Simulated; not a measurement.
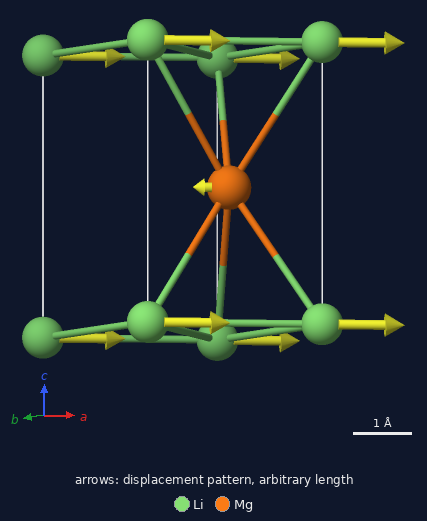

One vibrational mode of crystalline LiMg at the zone centre. Displacements are drawn as yellow arrows; their common scale and sign are arbitrary. Style: ball-and-stick. Shown: the cell of the calculation, from a free direction.

The calculation used an electronic-structure code, DFT LDA, scalar-relativistic, plane waves, PAW. Set-up: plane-wave cutoff 420 eV; k-point mesh 18 × 18 × 8; occupations fermi dirac; smearing width 0.15 eV; no spin polarisation.

The frequencies depend somewhat on the k-mesh and the smearing.

Question: What mode is this, and where does it lie in the spectrum?

Answer: This is the E′ mode (doubly degenerate; one member of the set is drawn) at 153 cm⁻¹, the lowest optical level, infrared- and Raman-active by symmetry. The Li sublattice moves against the Mg sublattice, along a; the kinetic energy is shared as Li 78 %, Mg 22 %. In this calculation the crystal has no gap, so free carriers would screen its infrared response.

The LDA phonon run behind this took 15 min (wall time) on 2 threads of Intel Xeon at 2.5 GHz (Skylake/Cascade Lake), with a peak memory of 1 GiB. The host was shared, so the time is rough. The program was a development build.
